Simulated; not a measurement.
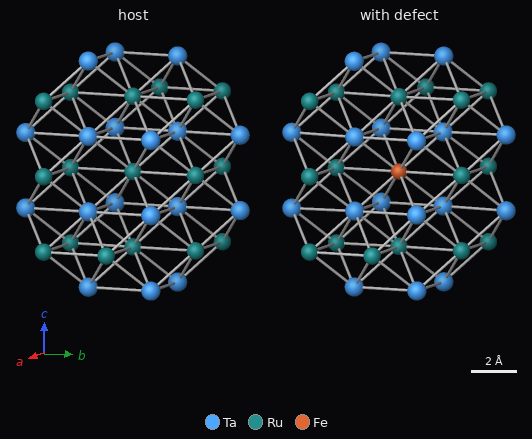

Left: perfect TaRu. Right: the same region with one point defect, after relaxing the atoms in a supercell of 32 sites. The picture is a ball-and-stick view of the atoms within 6.0 Å of one point, in a slice 5.0 Å thick across the line of sight, seen slightly off an axis.

All numbers below come from DFT PBE, scalar-relativistic, plane waves, PAW. (plane-wave cutoff 420 eV; k-point mesh 4 × 4 × 4; occupations gaussian; smearing width 0.1 eV; collinear spin) The cell is small and the k-mesh coarse, so the numbers are rough. The axes drawn are those of the host's conventional cell.

Q: What kind of defect was made?

A: A ruthenium atom is replaced by iron.

The charge state of the cell is 0.

Q: What does the relaxation do around it?

A: In the host the Ru atom has 8 Ta at 2.76 Å, 4 Ru at 3.06 Å; the Fe atom ends with 8 Ta at 2.72 Å, 4 Ru at 3.06 Å. Of the host's atoms, a tantalum atom moves furthest from its site, by 0.04 Å. Relaxing the atoms from the host's sites lowers the energy by 0.06 eV. At a tolerance of 0.02 Å the relaxed supercell has space group I4/mmm.

Wall time of the runs with 32 atoms in the input, where recorded: PBE single point, 73 s on 4 threads of Arm Neoverse N1; PBE relaxation, 11 min on 4 threads of Arm Neoverse V2. Each time covers all that its run computed. The machines were shared, and the program was a development build.
